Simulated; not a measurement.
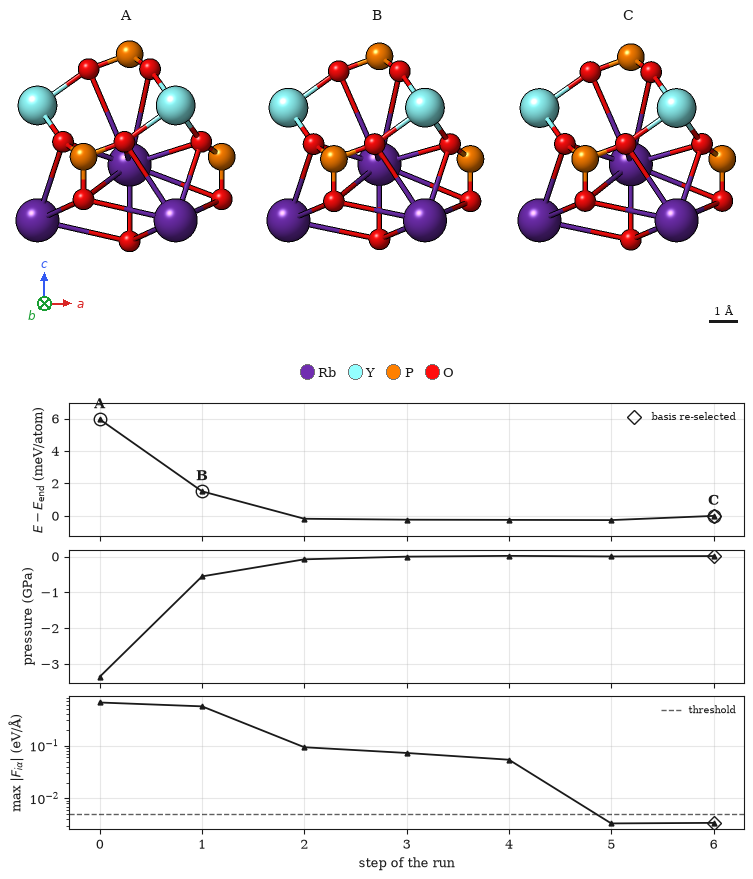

Frames of a relaxation of crystalline Rb₃YP₂O₈ (built on the database structure type), marked on the history of the run. The picture is a ball-and-stick view of the atoms within 4.2 Å of the atom that moves most (axes of the cell of the calculation), seen along the b axis.

All numbers below come from DFT, r2SCAN, plane waves, PAW. Set-up: plane-wave cutoff 500 eV; k-point mesh 6 × 6 × 4; occupations fermi dirac; smearing width 0.02 eV; no spin polarisation; cell and atoms relaxed; force threshold 0.005 eV/Å.

Question: Describe the path.

Answer: The energy falls by 6.0 meV per atom in 5 accepted moves (6 points after the start). Largest force component: 0.66 eV/Å at the start, 0.0034 eV/Å at the end. Pressure: −3.35 GPa at the start and 0.02 GPa at the end. The SCF was repeated once at an unchanged geometry on a basis and grid sized afresh for the cell, which shifted the energy by 0.3 meV per atom at most. The largest moves relative to the cell, 0.055 Å, are those of Rb atoms. Largest moves by element: Rb 0.055 Å, O 0.043 Å, P 0.026 Å. Y stays in place. The volume changes by −3.7 %, with a = b 5.745 → 5.701 Å (−0.8 %), c 8.270 → 8.087 Å (−2.2 %). Near-neighbour distances that change, for instance: O–Rb 3.740 → 3.625 Å, O–Rb 3.374 → 3.305 Å, O–Rb 2.764 → 2.715 Å, O–Rb 2.993 → 2.949 Å. Bond angles that change, for instance: Rb–O–Rb 147.4° → 150.3°. The space group stays P-3m1 (No. 164). The run took 10 s on 1 × NVIDIA H100 80GB HBM3 with 2 threads of AMD EPYC 7R13 Processor (Zen 3), on a shared host, peak memory 1.4 GiB. Energy changes below include the shifts from bases selected anew. From step 0 to 1: Rb and O atoms move most (0.06 Å), volume −4.3 %, energy −4.4 meV per atom. From step 1 to 6: O atoms move most (0.02 Å), volume +0.6 %, energy −1.5 meV per atom.

```csv
step,"E − E(0), meV/atom","largest force component, eV/Å","pressure, GPa","volume, Å³/atom",note
0,0.00,0.6575,-3.35,16.883,
1,-4.44,0.5556,-0.55,16.161,
2,-6.13,0.0932,-0.08,16.266,
3,-6.19,0.0726,0.00,16.272,
4,-6.20,0.0541,0.02,16.264,
5,-6.22,0.0034,0.00,16.257,
6,-5.96,0.0034,0.02,16.257,"same geometry, new basis"
```
